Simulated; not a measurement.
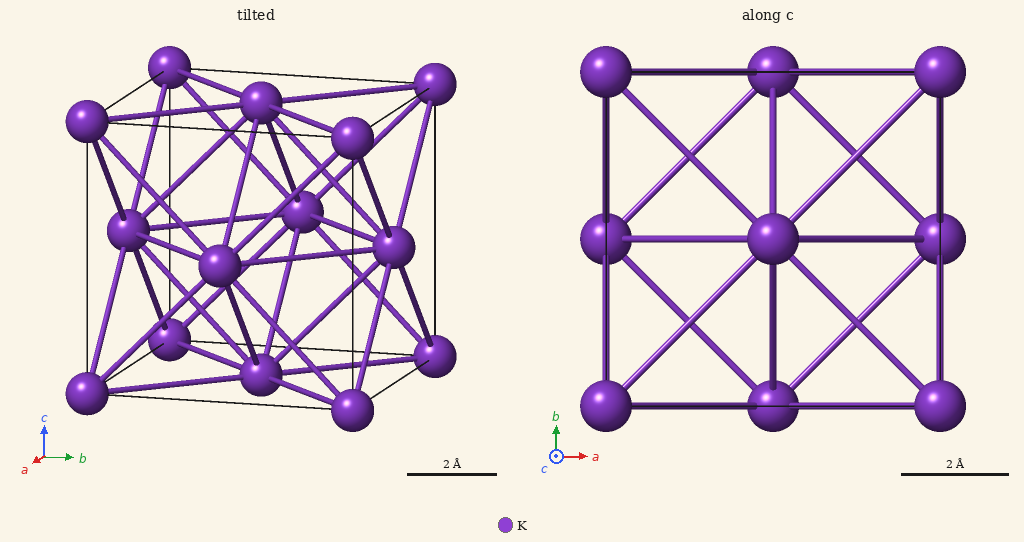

Ball-and-stick representation of a periodic structure, projected slightly off an axis and along the c axis. The conventional unit cell is outlined; an atom on or near a face, edge or corner is repeated at each equivalent position.

**How many atoms belong to the cell?**

4 (potassium), counting shared atoms by their share.

**Name the structure type.**

Face-centred cubic (Cu type).

**Does the bonding give isolated units, chains, sheets or a framework?**

The bonds build a three-dimensional framework.

The structure comes from a structure listed in the Materials Project. The cell was then strained or its atoms displaced on purpose. The program was used for an electronic-structure calculation on it.

Run time: the PBE+D3(BJ) single point behind this needed 3.1 s of wall time on one thread of Arm Neoverse V1. The host was shared with other jobs. The program was a development build.
